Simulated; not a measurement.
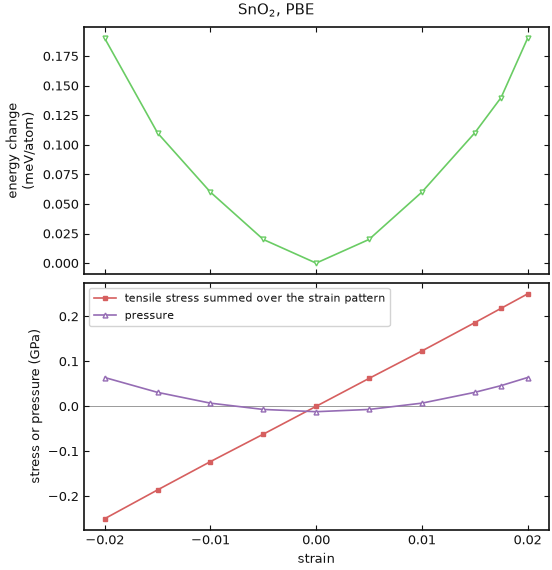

The plot gives the computed energy change, tensile stress summed over the strain pattern and pressure against strain for SnO₂, space group Fm-3m (No. 225).

The given structure:
```xyz
3
Lattice="0.0000 2.5717 2.5717 2.5717 0.0000 2.5717 2.5717 2.5717 0.0000" Properties=species:S:1:pos:R:3 pbc="T T T"
Sn    0.0000    0.0000    0.0000
O     1.2858    1.2858    1.2858
O     3.8575    3.8575    3.8575
```

Calculation: homogeneous strain of a crystal along one Voigt pattern with engineering shear, fractional coordinates fixed, by plane-wave density functional theory with PAW datasets, free energies less that of the undisturbed cell, pressure positive in compression; scalar-relativistic. Level: PBE, no spin polarisation.

- wave cutoff: 420 eV
- k mesh: 16×16×16
- occupations: Gaussian
- smearing width: 0.15 eV
- k shift: (0, 0, 0) (mesh steps)
- start: relaxed
- strain pattern: (0, 0, 0, 0, 0, 1) (xx yy zz yz xz xy with engineering shear)

The points at strain −0.015, −0.005, 0.01 and 0.02 follow from computed ones by symmetry.

### At which strain is the energy change least?

The lowest computed point is at strain 0.0000 (0.00 meV/atom).

### What does the tensile stress summed over the strain pattern do across the range?

It rises from −0.250 GPa at strain −0.0200 to 0.250 GPa at 0.0200, and changes sign near 0.0000.

### Read off the course of the pressure.

It goes from 0.064 GPa at strain −0.0200 to 0.064 GPa at 0.0200, not monotonically, with a low of −0.012 GPa at 0.0000, and changes sign near −0.0075 and 0.0075.

Run times: 6 of the runs behind this (PBE single point; inputs of 3 atoms) took 5.2 to 19 s of wall time each (median 17 s), on one thread of Intel Xeon Platinum 8259CL (Skylake/Cascade Lake). Launch command: `dft run input.yaml --threads 1 --pin off --max-ram 2560MiB --backend cpu --events-out ev --progress --plain --runs-dir out`. The hosts were shared, so the times are rough. The program was a development build.
